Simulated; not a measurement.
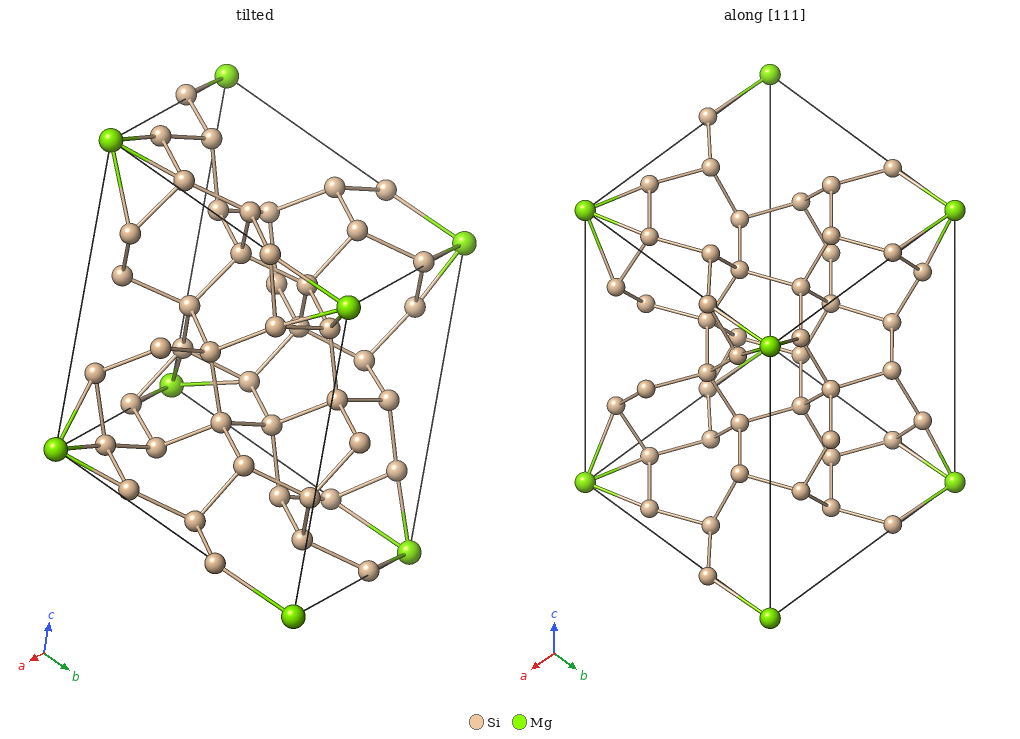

Ball-and-stick drawing of the structure, looking slightly off an axis and along [111]. The lines enclose the simulation cell; boundary atoms appear with their images.

- The structure is one of MgSi$_{32}$.
- Counting shared atoms by their share gives 1 Mg, 32 Si, or 33 atoms.
- Each Mg is bonded to twelve Si.
- The bonds build a three-dimensional framework.

The cell started as a structure listed in the Materials Project, repeated into a supercell with a point defect put in. Later steps of the study changed the cell or its atoms. It was run through an electronic-structure code as a DFT input.

A run of the PBE path search behind this (33 atoms in its input) needed 5 min on 4 threads of Arm Neoverse V1, with a peak memory of 2.9 GiB. The host was shared, and the program was a development build.
